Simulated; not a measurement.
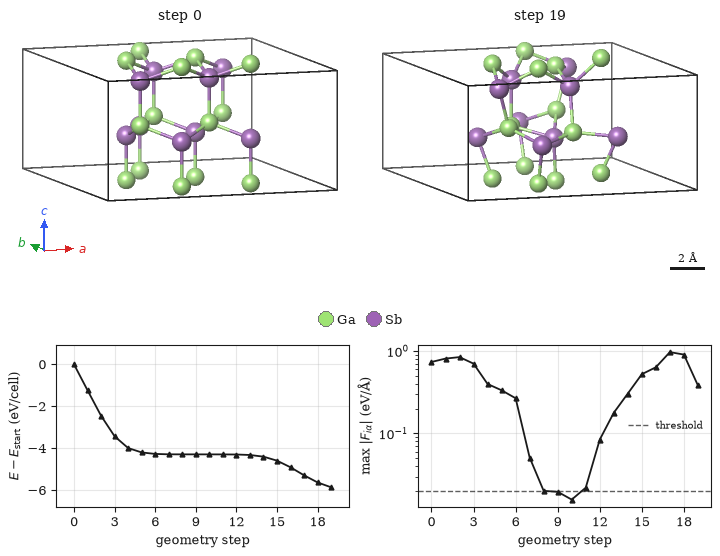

First and last geometry of a relaxation of a wire of composition GaSb, with the history of the run. Style: ball-and-stick. Shown: the cell of the calculation, with the vacuum cut short (origin shifted), slightly off an axis.

Case: wire along [0 0 1], 18 atoms a period.

These are results of DFT PBEsol, scalar-relativistic, plane waves, PAW, not measurements. (plane-wave cutoff 420 eV; k-point mesh 1 × 1 × 8; occupations gaussian; smearing width 0.05 eV; collinear spin; cell relaxed at fixed a, b, alpha, beta, gamma; force threshold 0.02 eV/Å; at most 45 steps)

Q: Did the run converge, and what did it change?

A: The run was cut off at its time limit before the relaxation converged, so the last structure is only a point on the way. The largest moves relative to the centre of the atoms, 1.58 Å, are those of Ga atoms. Largest moves by element: Ga 1.58 Å, Sb 1.19 Å. Along the periodic axis the drawn cell goes c 7.101 → 6.837 Å (−3.7 %). Near-neighbour distances that change, for instance: Ga–Sb 5.051 → 2.654 Å, Ga–Sb 5.051 → 2.688 Å, Ga–Sb 2.655 → 2.426 Å, Ga–Sb 2.655 → 2.752 Å. New near contacts form, among them: Ga–Sb (5.05 → 2.65 Å), Ga–Sb (5.05 → 2.69 Å). Bond angles that change, for instance: Sb–Ga–Sb 109.8° → 157.6°, Ga–Sb–Ga 109.1° → 66.1°, Ga–Sb–Ga 109.8° → 70.7°. After 19 geometry steps the energy has fallen by 5.861 eV per cell of the calculation. Largest force component: 0.74 eV/Å at the start, 0.38 eV/Å at the end. The program noted that the starting moments weren't kept. Cost: 63 min on 4 threads of Intel(R) Xeon(R) Processor @ 2.70GHz (shared host), peak memory 6.1 GiB.

```tsv
step	E − E(0), meV/atom	largest force component, eV/Å
0	0.00	0.7381
1	-68.71	0.8113
2	-136.20	0.8458
3	-190.59	0.7044
4	-221.62	0.3989
5	-233.22	0.3345
6	-237.19	0.2678
7	-238.23	0.0510
8	-238.32	0.0201
9	-238.35	0.0196
10	-238.39	0.0157
11	-238.45	0.0220
12	-238.71	0.0842
13	-239.99	0.1784
14	-244.41	0.3054
15	-255.01	0.5245
16	-272.63	0.6367
17	-293.86	0.9722
18	-312.71	0.9078
19	-325.63	0.3831
```
